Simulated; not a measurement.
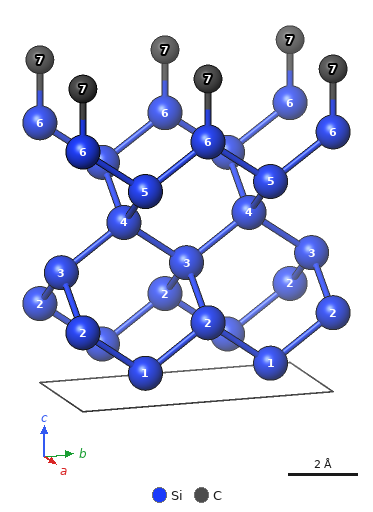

This is the input geometry for a constrained relaxation of a slab of composition Si6C (cut from the Fd-3m phase). Style: ball-and-stick. Shown: the 1 × 2 repeat of the cell, outlined in the plane, without the vacuum, slightly off an axis.

Case: C put at a top Si site. The slab is the (1 0 0) face of Si with C on it. 3 atoms are held fixed.

Method: DFT PBEsol, scalar-relativistic, plane waves, PAW.

Input
```yaml
crystal:
  lattice:
    - [3.8417168285, 0.0, 0.0]
    - [0.0, 3.8417168285, 0.0]
    - [0.0, 0.0, 25.7912600521]
  atoms:
    - { symbol: Si, position: [0.0, 0.5, 0.3295690084] }
    - { symbol: Si, position: [0.0, 0.0, 0.3822322752] }
    - { symbol: Si, position: [0.5, 0.0, 0.4348955421] }
    - { symbol: Si, position: [0.5, 0.5, 0.4872505114] }
    - { symbol: Si, position: [0.0, 0.5, 0.5400001596] }
    - { symbol: Si, position: [0.0, 0.0, 0.5916358883] }
    - { symbol: C, position: [0.0, 0.0, 0.6645287984], spin: 2.0 }
basis:
  ecutwfc: 420
kpoints:
  mp_grid: { grid: [8, 8, 1] }
hamiltonian:
  xc: pbesol
scf:
  occupations: { method: gaussian, width: 0.05 }
output:
  forces: true
  eigenvalues: true
  populations: true
magnetization:
  spin_polarized: true
relax:
  adjacent_minimum: "off"
  f_tol: 0.03
  max_steps: 70
  constraints: [{ sites: [0, 1, 2] }]
efield:
  axis: 3
  dipole_correction: true
  ramp_width: 0.04
```

Run as
```bash
dft run input.yaml --threads 1 --pin off --max-ram 2560MiB --backend cpu --events-out ev --progress --plain --runs-dir out
```

Question: What does the optimiser find from here?

Answer: Over 3 accepted moves (6 points after the start) the energy falls by 33.8 meV per cell of the calculation. The largest force component left free by the constraints goes from 1 to 0.0016 eV/Å. The line search rejected the trial steps at points 3, 5 of the run, counted from 0. 1 step only repeated the SCF at the same geometry. The largest move is that of C7, 0.050 Å along the normal (−c). By element the largest moves are C 0.050 Å, Si 0.012 Å. The lattice vectors keep their values. Some distances before and after: Si6–C7 1.880 → 1.818 Å, Si4–Si5 2.354 → 2.362 Å. The run took 2.4 min on 1 thread of AMD EPYC 9R45 96-Core Processor (Zen 5) (shared host), peak memory 0.8 GiB.

History of the run:

| step | E − E(0), meV/atom | largest force component, eV/Å | note |
| --- | --- | --- | --- |
| 0 | 0.00 | 1.0154 |  |
| 1 | -3.61 | 0.5435 |  |
| 2 | -4.82 | 0.0566 |  |
| 3 | -4.81 | 0.0654 | rejected |
| 4 | -4.82 | 0.0572 | same geometry, SCF repeated |
| 5 | -4.81 | 0.0653 | rejected |
| 6 | -4.83 | 0.0016 |  |

Limits of the set-up: the periodic images lie only 3.8 Å apart, so the values are limited by the cell's size.
